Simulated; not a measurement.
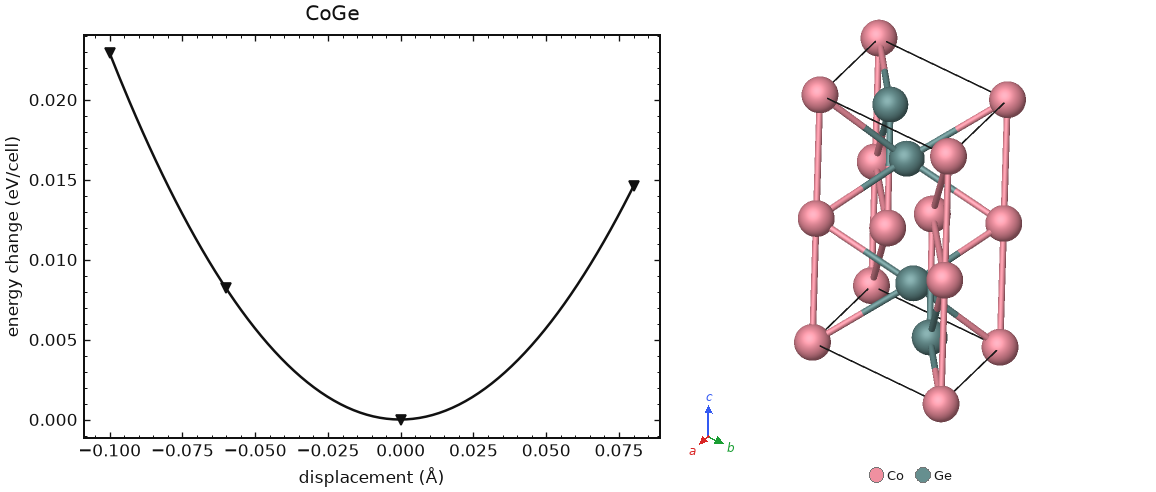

The figure shows the energy change against displacement for CoGe, space group C2/m (No. 12). The cell is drawn beside the plot.

The given structure:
```xyz
8
Lattice="5.7595 -1.8567 -0.0060 5.7595 1.8567 -0.0060 -0.8013 0.0000 4.7974" Properties=species:S:1:pos:R:3 pbc="T T T"
Co    0.0000    0.0000    0.0000
Co   -0.4007    0.0000    2.3987
Co    8.7079    0.0000    3.2189
Co    2.0097    0.0000    1.5665
Ge    9.2616    0.0000    0.8588
Ge    1.4560    0.0000    3.9266
Ge    6.3353    0.0000    1.3433
Ge    4.3823    0.0000    3.4421
```

Calculation: one atom of a crystal moved along a line, all else fixed, by plane-wave density functional theory with PAW datasets, free energies less that of the undisturbed cell, pressure positive in compression; scalar-relativistic. Level: PBEsol, no spin polarisation.

```
       setting                              value
   wave cutoff                             420 eV
        k mesh                            12×12×8
   occupations                           Gaussian
smearing width                            0.15 eV
       k shift             (0, 0, 0) (mesh steps)
         start                            relaxed
    moved atom                                  5
     direction  (0, 1, 0) (Cartesian unit vector)
```

From this curve and the settings, what does the calculation give for the force along the direction (sum over moved atoms) and pressure at the same points?

The force along the direction (sum over moved atoms) falls from 0.4607 eV/Å at displacement −0.10 Å to −0.3671 eV/Å at 0.08 Å, and changes sign near 0.00 Å. The pressure goes from 0.140 GPa at displacement −0.10 Å to 0.104 GPa at 0.08 Å, not monotonically, with a low of 0.039 GPa at 0.00 Å.

```tsv
displacement (Å)	force along the direction (sum over moved atoms) (eV/Å)	pressure (GPa)
-0.10	0.4607	0.140
-0.06	0.2745	0.075
0.00	0.0000	0.039
0.08	-0.3671	0.104
```

Note: no spin polarisation, a magnetic state may lie lower.

Run times: 4 of the runs behind this (PBEsol single point; inputs of 8 atoms) needed 42 s to 4.4 min of wall time each, on 2 threads of Arm Neoverse V1 or Intel Xeon 6975P-C (Granite Rapids). Launch command: `dft run input.yaml --threads 2 --pin off --max-ram 5120MiB --backend cpu --events-out ev --progress --plain --runs-dir out`. The hosts were shared with other jobs. The program was a development build.
